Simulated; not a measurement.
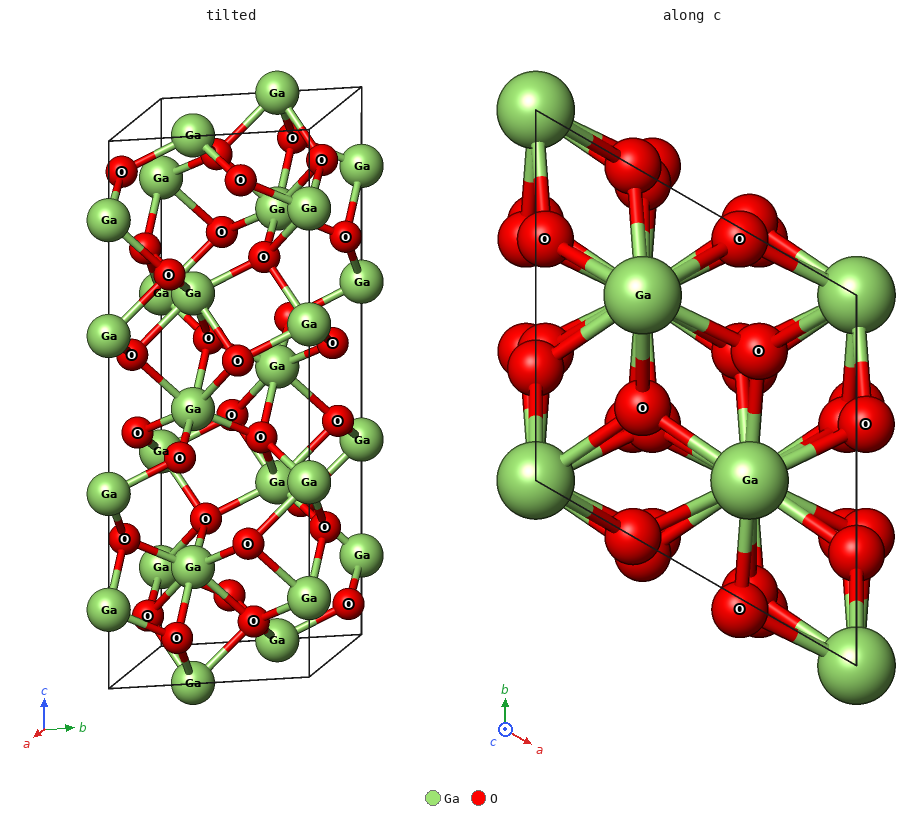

Structure drawing (ball-and-stick), viewed slightly off an axis and along the c axis. One conventional unit cell is framed, with atoms on its boundary repeated. Cell: a = 5.06 Å, b = 5.06 Å, c = 13.63 Å, α = 90.00°, β = 90.00°, γ = 120.00°.

It goes back to a structure as deposited in the Crystallography Open Database. Earlier steps of the study may have refined or changed the cell and positions. The program was used for an electronic-structure calculation on it.

Characterise what is shown.

Chemical formula Ga$_{2}$O$_{3}$. It is rhombohedral (trigonal R), space group R-3c (No. 167). The arrangement is known as corundum. Counting shared atoms by their share gives 12 Ga, 18 O, or 30 atoms. Ga is linked to six O in a distorted octahedral arrangement at about 2.0 to 2.1 Å. O is linked to four Ga at about 2.0 to 2.1 Å. The bonds build a three-dimensional framework.

Electronic-structure method: DFT PBE, scalar-relativistic, plane waves, PAW. Parameters: plane-wave cutoff 420 eV, k-points about 0.25 Å⁻¹ apart, Gaussian smearing of 0.02 eV, no spin polarisation.

Classify it as metallic or gapped, with the value.

A semiconductor at this level, with a gap of 2.40 eV, indirect.

State the Bader charges by element.

Ga +1.89 e; O -1.26 e.

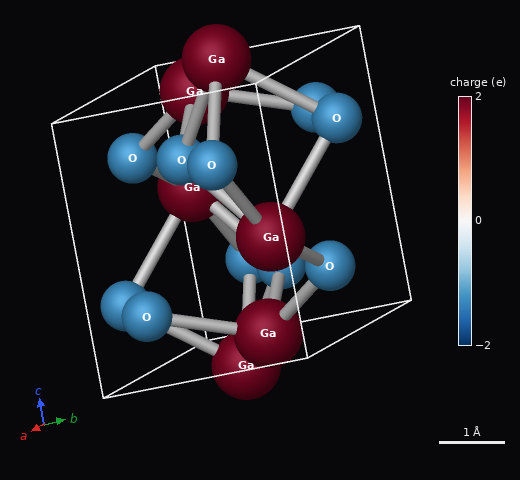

The atoms coloured by those charges. The run's cell of 10 atoms is drawn in a reduced setting, so axes and origin can differ from the first picture.

Do the forces and the stress vanish for this geometry?

Yes. The largest force is 0.01 eV/Å. The pressure is 0.0 GPa, close to zero.

Time and hardware: the PBE single point behind this (10 atoms in its input) took 3.1 min (wall time) on one thread of Intel Xeon Platinum 8259CL (Skylake/Cascade Lake), with a peak memory of 0.69 GiB. Launch command: `dft run input.yaml --threads 1 --pin off --max-ram 2560MiB --backend cpu --events-out ev --progress --plain --runs-dir out`. The host was shared, so the time is rough. The program was a development build.
